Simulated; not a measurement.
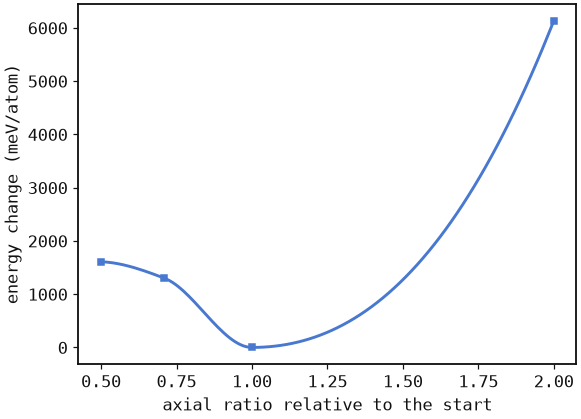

The figure shows the energy change against relative axial ratio.

Calculation: deformation of a crystal at fixed volume, lengths along the axis scaled against those across it, fractional coordinates fixed, by plane-wave density functional theory with PAW datasets, free energies less that of the undisturbed cell, pressure positive in compression; scalar-relativistic. Level: r2SCAN, no spin polarisation.

Q: For which of these solids was it computed?
A. Os, Fm-3m (No. 225), 14.7 Å³/atom, path trigonal
B. NaF, Fm-3m (No. 225), 12.5 Å³/atom, path tetragonal
C. Sb, Pm-3m (No. 221), 31.6 Å³/atom, path trigonal

A: A, Os: energy change from 0 meV/atom to 6134 meV/atom. The others give: Sb, energy change from 0 meV/atom to 489 meV/atom; NaF, energy change from 0 meV/atom to 885 meV/atom.

For NaF, limits of the calculation: reference crystal is not relaxed.

For Os, limits of the calculation: reference crystal is not relaxed.

For Sb, limits of the calculation: reference crystal is not relaxed.

Time and hardware: 21 of the runs behind this (r2SCAN single point) took 1.2 to 22 s of wall time each (median 2.3 s), on one thread of Arm Neoverse V1 or virtual AMD Turin (Zen 5), where recorded. Some hosts were shared with other jobs. The program was a development build.
